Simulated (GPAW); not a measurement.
# PbSe (Clausthalite) (Fm-3m) in GPAW: further runs

The runs below take PbSe (Clausthalite) through dielectric tensor, one-shot levels on a semilocal density, hybrid scf, with PBE, r2SCAN, r2SCAN50, PBE-EpsX.

Everything below comes from runs of GPAW 26.7.0. Logs are shortened: lines on timing, memory, paths and dates and some standing lists are left out, and cuts for length are marked. The log counts tension as positive stress, the text compression.

**Measured values to compare with.**

“Topological crystalline insulator states in Pb(1-x)Sn(x)Se”, 2012, arxiv:1206.1705 quotes, for a bulk crystal of PbSe at 4 K: band gap 0.165 eV (direct).

The results are compared with them further down.

**1. The crystal as given**

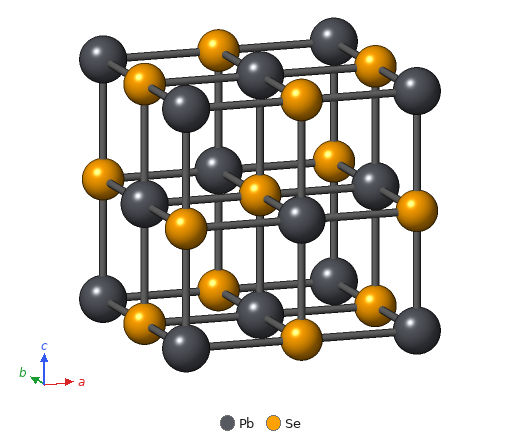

The structure, seen slightly off an axis (lead dark grey, selenium orange).

**2. Dielectric tensor, PBE**

run.py reads:

```python
import numpy as np
import spglib
from ase import Atoms
from ase.dft.bandgap import bandgap
from ase.io import read, write
from gpaw import GPAW, PW
from gpaw.response.df import DielectricFunction

atoms = read('PbSe.cif')
cell, positions, numbers = spglib.find_primitive(
    (atoms.cell[:], atoms.get_scaled_positions(), atoms.numbers), symprec=1e-4)
atoms = Atoms(numbers, cell=cell, scaled_positions=positions, pbc=True)

calc = GPAW(mode=PW(500),
            xc='PBE',
            kpts={'size': (6, 6, 6), 'gamma': True},
            occupations={'name': 'fermi-dirac', 'width': 0.001},
            nbands=19,
            convergence={'density': 1e-06},
            maxiter=150,
            txt='gpaw.txt')
atoms.calc = calc
energy = atoms.get_potential_energy()
calc.write('gs.gpw')
write('result.traj', atoms)
print(f'Energy: {energy:.6f} eV')
print('Fermi level:', round(calc.get_fermi_level(), 4), 'eV')
print(f'Gap: {bandgap(calc)[0]:.4f} eV, direct: {bandgap(calc, direct=True)[0]:.4f} eV')

for size in [(13, 13, 13), (19, 19, 19)]:
    name = 'x'.join(str(n) for n in size)
    dense = calc.fixed_density(kpts={'size': size, 'gamma': True},
                               nbands=32, convergence={'bands': 26},
                               update_fermi_level=True, txt=f'dense-{name}.txt')
    dense.write(f'{name}.gpw', mode='all')
    df = DielectricFunction(f'{name}.gpw', frequencies=np.array([0.0]), hilbert=False, eta=0.001,
                            ecut=80, nbands=26, intraband=False, txt=f'df-{name}.txt')
    for xc in ['RPA', 'Bootstrap', 'LR0.3']:
        for direction in ['x', 'y', 'z', [0, 1, 1], [1, 0, 1], [1, 1, 0]]:
            e0, e = df.get_macroscopic_dielectric_constant(xc=xc, direction=direction)
            print(f'{name} {xc} {direction}: {e0:.4f} without, {e:.4f} with local fields')
```

PbSe.cif reads:

```cif
data_PbSe
_cell_length_a 6.12130000
_cell_length_b 6.12130000
_cell_length_c 6.12130000
_cell_angle_alpha 90.00000000
_cell_angle_beta 90.00000000
_cell_angle_gamma 90.00000000
_space_group_name_H-M_alt 'Fm-3m'
_space_group_name_Hall '-F 4 2 3'
_space_group_IT_number 225
loop_
_space_group_symop_operation_xyz
'x,y,z'
'-x,-y,-z'
'-y,x,z'
'y,-x,-z'
'-x,-y,z'
'x,y,-z'
'y,-x,z'
'-y,x,-z'
'x,-y,-z'
'-x,y,z'
'-y,-x,-z'
'y,x,z'
'-x,y,-z'
'x,-y,z'
'y,x,-z'
'-y,-x,z'
'z,x,y'
'-z,-x,-y'
'z,-y,x'
'-z,y,-x'
'z,-x,-y'
'-z,x,y'
'z,y,-x'
'-z,-y,x'
'-z,x,-y'
'z,-x,y'
'-z,-y,-x'
'z,y,x'
'-z,-x,y'
'z,x,-y'
'-z,y,x'
'z,-y,-x'
'y,z,x'
'-y,-z,-x'
'x,z,-y'
'-x,-z,y'
'-y,z,-x'
'y,-z,x'
'-x,z,y'
'x,-z,-y'
'-y,-z,x'
'y,z,-x'
'-x,-z,-y'
'x,z,y'
'y,-z,-x'
'-y,z,x'
'x,-z,y'
'-x,z,-y'
'x,y+1/2,z+1/2'
'-x,-y+1/2,-z+1/2'
'-y,x+1/2,z+1/2'
[... 62 lines left out ...]
'-z+1/2,-x,-y+1/2'
'z+1/2,-y,x+1/2'
'-z+1/2,y,-x+1/2'
'z+1/2,-x,-y+1/2'
'-z+1/2,x,y+1/2'
'z+1/2,y,-x+1/2'
'-z+1/2,-y,x+1/2'
'-z+1/2,x,-y+1/2'
'z+1/2,-x,y+1/2'
'-z+1/2,-y,-x+1/2'
'z+1/2,y,x+1/2'
'-z+1/2,-x,y+1/2'
'z+1/2,x,-y+1/2'
'-z+1/2,y,x+1/2'
'z+1/2,-y,-x+1/2'
'y+1/2,z,x+1/2'
'-y+1/2,-z,-x+1/2'
'x+1/2,z,-y+1/2'
'-x+1/2,-z,y+1/2'
'-y+1/2,z,-x+1/2'
'y+1/2,-z,x+1/2'
'-x+1/2,z,y+1/2'
'x+1/2,-z,-y+1/2'
'-y+1/2,-z,x+1/2'
'y+1/2,z,-x+1/2'
'-x+1/2,-z,-y+1/2'
'x+1/2,z,y+1/2'
'y+1/2,-z,-x+1/2'
'-y+1/2,z,x+1/2'
'x+1/2,-z,y+1/2'
'-x+1/2,z,-y+1/2'
'x+1/2,y+1/2,z'
'-x+1/2,-y+1/2,-z'
'-y+1/2,x+1/2,z'
'y+1/2,-x+1/2,-z'
'-x+1/2,-y+1/2,z'
'x+1/2,y+1/2,-z'
'y+1/2,-x+1/2,z'
'-y+1/2,x+1/2,-z'
'x+1/2,-y+1/2,-z'
'-x+1/2,y+1/2,z'
'-y+1/2,-x+1/2,-z'
'y+1/2,x+1/2,z'
'-x+1/2,y+1/2,-z'
'x+1/2,-y+1/2,z'
'y+1/2,x+1/2,-z'
'-y+1/2,-x+1/2,z'
'z+1/2,x+1/2,y'
'-z+1/2,-x+1/2,-y'
'z+1/2,-y+1/2,x'
'-z+1/2,y+1/2,-x'
'z+1/2,-x+1/2,-y'
'-z+1/2,x+1/2,y'
'z+1/2,y+1/2,-x'
'-z+1/2,-y+1/2,x'
'-z+1/2,x+1/2,-y'
'z+1/2,-x+1/2,y'
'-z+1/2,-y+1/2,-x'
'z+1/2,y+1/2,x'
'-z+1/2,-x+1/2,y'
'z+1/2,x+1/2,-y'
'-z+1/2,y+1/2,x'
'z+1/2,-y+1/2,-x'
'y+1/2,z+1/2,x'
'-y+1/2,-z+1/2,-x'
'x+1/2,z+1/2,-y'
'-x+1/2,-z+1/2,y'
'-y+1/2,z+1/2,-x'
'y+1/2,-z+1/2,x'
'-x+1/2,z+1/2,y'
'x+1/2,-z+1/2,-y'
'-y+1/2,-z+1/2,x'
'y+1/2,z+1/2,-x'
'-x+1/2,-z+1/2,-y'
'x+1/2,z+1/2,y'
'y+1/2,-z+1/2,-x'
'-y+1/2,z+1/2,x'
'x+1/2,-z+1/2,y'
'-x+1/2,z+1/2,-y'
loop_
_atom_site_label
_atom_site_type_symbol
_atom_site_symmetry_multiplicity
_atom_site_Wyckoff_symbol
_atom_site_fract_x
_atom_site_fract_y
_atom_site_fract_z
_atom_site_occupancy
Pb1 Pb 4 a 0.0000000000 0.0000000000 0.0000000000 1
Se1 Se 4 b 0.5000000000 0.0000000000 0.0000000000 1
```

Potentials or basis: GPAW PAW data sets (gpaw-data 1.2.1), pw.

The run is started by

```sh
> OMP_NUM_THREADS=1 python run.py
```

gpaw.txt:

```text
__  _  _
 | _ |_)|_||  |
 |__||  | ||/\| - 26.7.0

Input parameters:
  mode=PW(ecut=500.0),
  convergence={'density': 1e-06},
  kpts=MonkhorstPack(size=(6, 6, 6), gamma=True),
  maxiter=150,
  nbands=19,
  occupations=Occupations(name='fermi-dirac', width=0.001),
  xc=XC(name='PBE')

Diagonalizing LCAO Hamiltonian
Converting LCAO to pw mode

                Se

       Pb

Atoms  # Å, Bohr magnetons
|   | symbol |        x |        y |        z |    initial magnetic moments |
|---|--------|----------|----------|----------|-----------------------------|
| 0 |     Pb | 0.000000 | 0.000000 | 0.000000 | ( 0.0000,  0.0000,  0.0000) |
| 1 |     Se | 3.060650 | 3.060650 | 3.060650 | ( 0.0000,  0.0000,  0.0000) |

Unit cell  # Å
| periodic |        x |        y |        z |  lengths |    angles |
|----------|----------|----------|----------|----------|-----------|
|      yes | 0.000000 | 3.060650 | 3.060650 | 4.328413 | 60.000000 |
|      yes | 3.060650 | 0.000000 | 3.060650 | 4.328413 | 60.000000 |
|      yes | 3.060650 | 3.060650 | 0.000000 | 4.328413 | 60.000000 |

Number of symmetries: 48
Symmetry operations  # r_c * U_cc + t_c -> r_c
|    | kind |            matrix            |
|----|------|------------------------------|
|  0 |  σ   |  1, 0, 0,  1, 0,-1,  1,-1, 0 |
|  1 |  C2  |  1, 0, 0,  1,-1, 0,  1, 0,-1 |
|  2 |  E   |  1, 0, 0,  0, 1, 0,  0, 0, 1 |
|  3 |  σ   |  1, 0, 0,  0, 0, 1,  0, 1, 0 |
|  4 |  C4  |  1, 0,-1,  1, 0, 0,  1,-1, 0 |
|  5 |  S6  |  1, 0,-1,  1,-1, 0,  1, 0, 0 |
|  6 |  σ   |  1, 0,-1,  0, 1,-1,  0, 0,-1 |
|  7 |  C3  |  1, 0,-1,  0, 0,-1,  0, 1,-1 |
|  8 |  S6  |  1,-1, 0,  1, 0, 0,  1, 0,-1 |
|  9 |  C4  |  1,-1, 0,  1, 0,-1,  1, 0, 0 |
| 10 |  C3  |  1,-1, 0,  0,-1, 1,  0,-1, 0 |
| 11 |  σ   |  1,-1, 0,  0,-1, 0,  0,-1, 1 |
| 12 |  σ   |  0, 1, 0,  1, 0, 0,  0, 0, 1 |
| 13 |  C4  |  0, 1, 0,  0, 1,-1, -1, 1, 0 |
| 14 |  C3  |  0, 1, 0,  0, 0, 1,  1, 0, 0 |
| 15 |  S6  |  0, 1, 0, -1, 1, 0,  0, 1,-1 |
| 16 |  C2  |  0, 1,-1,  1, 0,-1,  0, 0,-1 |
| 17 |  σ   |  0, 1,-1,  0, 1, 0, -1, 1, 0 |
| 18 |  S4  |  0, 1,-1,  0, 0,-1,  1, 0,-1 |
| 19 |  C4  |  0, 1,-1, -1, 1, 0,  0, 1, 0 |
| 20 |  C3  |  0, 0, 1,  1, 0, 0,  0, 1, 0 |
| 21 |  σ   |  0, 0, 1,  0, 1, 0,  1, 0, 0 |
| 22 |  S6  |  0, 0, 1,  0,-1, 1, -1, 0, 1 |
| 23 |  C4  |  0, 0, 1, -1, 0, 1,  0,-1, 1 |
| 24 |  S4  |  0, 0,-1,  1, 0,-1,  0, 1,-1 |
| 25 |  C3  |  0, 0,-1,  0, 1,-1,  1, 0,-1 |
| 26 |  C2  |  0, 0,-1,  0,-1, 0, -1, 0, 0 |
| 27 |  S6  |  0, 0,-1, -1, 0, 0,  0,-1, 0 |
| 28 |  S4  |  0,-1, 1,  1,-1, 0,  0,-1, 0 |
| 29 |  C4  |  0,-1, 1,  0, 0, 1, -1, 0, 1 |
| 30 |  C2  |  0,-1, 1,  0,-1, 0,  1,-1, 0 |
| 31 |  σ   |  0,-1, 1, -1, 0, 1,  0, 0, 1 |
| 32 |  C3  |  0,-1, 0,  1,-1, 0,  0,-1, 1 |
| 33 |  S6  |  0,-1, 0,  0, 0,-1, -1, 0, 0 |
| 34 |  S4  |  0,-1, 0,  0,-1, 1,  1,-1, 0 |
| 35 |  C2  |  0,-1, 0, -1, 0, 0,  0, 0,-1 |
| 36 |  C2  | -1, 1, 0,  0, 1, 0,  0, 1,-1 |
| 37 |  S6  | -1, 1, 0,  0, 1,-1,  0, 1, 0 |
| 38 |  S4  | -1, 1, 0, -1, 0, 1, -1, 0, 0 |
| 39 |  C3  | -1, 1, 0, -1, 0, 0, -1, 0, 1 |
| 40 |  S6  | -1, 0, 1,  0, 0, 1,  0,-1, 1 |
| 41 |  C2  | -1, 0, 1,  0,-1, 1,  0, 0, 1 |
| 42 |  C3  | -1, 0, 1, -1, 1, 0, -1, 0, 0 |
| 43 |  S4  | -1, 0, 1, -1, 0, 0, -1, 1, 0 |
| 44 |  C2  | -1, 0, 0,  0, 0,-1,  0,-1, 0 |
| 45 |  i   | -1, 0, 0,  0,-1, 0,  0, 0,-1 |
| 46 |  σ   | -1, 0, 0, -1, 1, 0, -1, 0, 1 |
| 47 |  C2  | -1, 0, 0, -1, 0, 1, -1, 1, 0 |

BZ-sampling:
  Number of BZ points: 216
  Number of IBZ points: 16

  Monkhorst-Pack size: [6, 6, 6]
  Monkhorst-Pack shift: [0.08333333333333333, 0.08333333333333333, 0.08333333333333333]

K-points  # in reciprocal-cell coordinates
|     |                                coordinates |     weight |
|-----|--------------------------------------------|------------|
|   0 | (  0.00000000,   0.00000000,   0.00000000) | 0.00462963 |
|   1 | (  0.16666667,   0.16666667,   0.00000000) | 0.02777778 |
|   2 | (  0.16666667,   0.16666667,   0.16666667) | 0.03703704 |
|   3 | (  0.33333333,   0.16666667,   0.16666667) | 0.05555556 |
|   4 | (  0.33333333,   0.33333333,  -0.33333333) | 0.05555556 |
|   5 | (  0.33333333,   0.33333333,   0.00000000) | 0.02777778 |
|   6 | (  0.33333333,   0.33333333,   0.16666667) | 0.11111111 |
|   7 | (  0.33333333,   0.33333333,   0.33333333) | 0.03703704 |
|   8 | (  0.50000000,   0.33333333,  -0.33333333) | 0.11111111 |
|   9 | (  0.50000000,   0.33333333,  -0.16666667) | 0.05555556 |
| ... |                                            |            |
|  15 | (  0.50000000,   0.50000000,   0.50000000) | 0.01851852 |

Plane wave coefficients: 1470
Cutoff: 500.0 eV

Spin-components: 1 (collinear spins)
Bands:           19
Projectors:      11
Spin-degeneracy: 2
Datatype:        complex128

Density:
  Valence electrons: 20.0
  Components: 1
  Grid points: [24 24 24]
  Charge: 0.0  # |e|

Potential:
  Grid points: [24 24 24]

species:
  Pb:
    name:    Lead
    Z:       82.0
    valence: 14
    core:    68
    charge:  0.0  # [|e|]
    compensation charges:
      type: gauss
      rc: 0.38  # [Å]
      lmax: 2
    cutoffs:
      filter: 2.36  # [Å]
      core: 2.43  # [Å]
    projectors
    | kind |    occ | energy [eV] | rcut [Å] |
    |------|--------|-------------|----------|
    |   6s |  2.000 |     -11.969 |    1.259 |
    |   6p |  2.000 |      -3.506 |    1.275 |
    |   5d | 10.000 |     -21.211 |    1.217 |
    |    s |        |      15.243 |    1.259 |
    |    p |        |      23.705 |    1.275 |
    |    d |        |       6.001 |    1.217 |

    Using partial waves for Pb as LCAO basis

  Se:
    name:    Selenium
    Z:       34.0
    valence: 6
    core:    28
    charge:  0.0  # [|e|]
    compensation charges:
      type: gauss
      rc: 0.27  # [Å]
      lmax: 2
    cutoffs:
      filter: 1.77  # [Å]
      core: 2.67  # [Å]
    projectors
    | kind |    occ | energy [eV] | rcut [Å] |
    |------|--------|-------------|----------|
    |   4s |  2.000 |     -17.277 |    0.847 |
    |   4p |  4.000 |      -6.512 |    1.005 |
    |    s |        |       9.935 |    0.847 |
    |    p |        |      20.699 |    1.005 |
    |    d |        |       0.000 |    0.847 |

    Using partial waves for Se as LCAO basis

Reference energy: -633377.995495  # eV

eigensolver:
  PPCG
  Converge bands: occupied
  niter=2

density mixing:
  MSR1-Mixer
  Pratt-step length: 0.05
  Maximum mixing coefficient: 0.75
  Old densities: 10
  SVD Regularization: 0.005
  Good broyden scale: 1.0
  Trust region scale: 1.0
  Backstep threshold: 4.0
  History deletion threshold: 6.0
  Fourier metric: weight=20.0, sigma=0.015

occupation numbers:
  Fermi-Dirac:
    width: 0.0010  # eV

poisson solver:
  ecut: 4000.0  # eV

xc functional:
  name: PBE with 2 nearest neighbor stencil

convergence criteria:
- Maximum integral of absolute [dens]ity change: 1e-06 electrons / valence electron
- Maximum [total energy] change in last 3 cyles: 0.0005 eV / valence electron
- Maximum integral of absolute [eigenst]ate change: 4e-08 eV^2 / valence electron
maximum number of iterations: 150

SCF iterations
|iter     | |      energy | eigst |  dens |
|---------|-|-------------|-------|-------|
|iter:   1| |   -8.646233 | -0.24 |       |
|iter:   2| |   -8.586970 | -2.07 | -1.24 |
|iter:   3| |   -8.394291 | -1.92 | -1.28 |
|iter:   4| |   -8.395863 | -3.79 | -1.90 |
|iter:   5| |   -8.396535c| -4.37 | -2.29 |
|iter:   6| |   -8.396561c| -5.65 | -3.23 |
|iter:   7| |   -8.396563c| -6.81 | -3.76 |
|iter:   8| |   -8.396563c| -7.76c| -4.46 |
|iter:   9| |   -8.396563c| -7.88c| -5.21 |
|iter:  10| |   -8.396563c| -8.78c| -5.75 |
|iter:  11| |   -8.396563c| -9.06c| -6.55c|

Converged in 11 steps
Energy contributions relative to reference atoms: (reference = -633377.995495)

Energy contributions:
  Kinetic:          19.951216
  Coulomb:         -20.074924
  Zero:             -0.068412
  External:          0.000000
  Xc:               -8.204442
  Entropy:          -0.000000
  Spinorbit:         0.000000
  ----------------------------
  Free energy:      -8.396563
  Extrapolated:     -8.396563

dipole moment: (-25.874113, -25.874113, -25.874113)  # |e|*Ang

Fermi level: 6.297
Eigenvalues  # (at kpt = [0.000, 0.000, 0.000])
| band index |      eig [eV] | occ [0-2] |
|------------|---------------|-----------|
|          0 |       -10.721 |     2.000 |
|        ... |               |           |
|          2 |       -10.719 |     2.000 |
|          3 |       -10.719 |     2.000 |
|          4 |       -10.719 |     2.000 |
|          5 |        -7.478 |     2.000 |
|          6 |        -0.128 |     2.000 |
|          7 |         4.214 |     2.000 |
[... 9 lines left out ...]
|         17 |        14.530 |     0.000 |
|         18 |        15.112 |     0.000 |

Gap: 0.243 eV
Transition (v -> c):
  (s=0, k=15, n=9, [0.50, 0.50, 0.50]) -> (s=0, k=15, n=10, [0.50, 0.50, 0.50])
No difference between direct/indirect transitions
# Writing to gs.gpw (mode='')
```

Run time: 5.2 min. Hardware: 1 thread of Arm Neoverse V1, shared host; peak memory 0.63 GiB.

What came out:

- Free energy: -8.3966 eV
- Band gap on the k mesh: 0.24 eV, direct
- Electronic dielectric tensor (diagonal): 21.39

Electronic dielectric tensor:
```
21.39  0.00  0.00
 0.00 21.39  0.00
 0.00  0.00 21.39
```

Caveat: the long-wavelength limit can be off by a per cent or two; spin-orbit coupling is left out, which moves the levels of the heavy elements; an odd mesh through Γ misses points on the zone boundary, where band edges often lie.

(Part 1 of 2 ends here.)
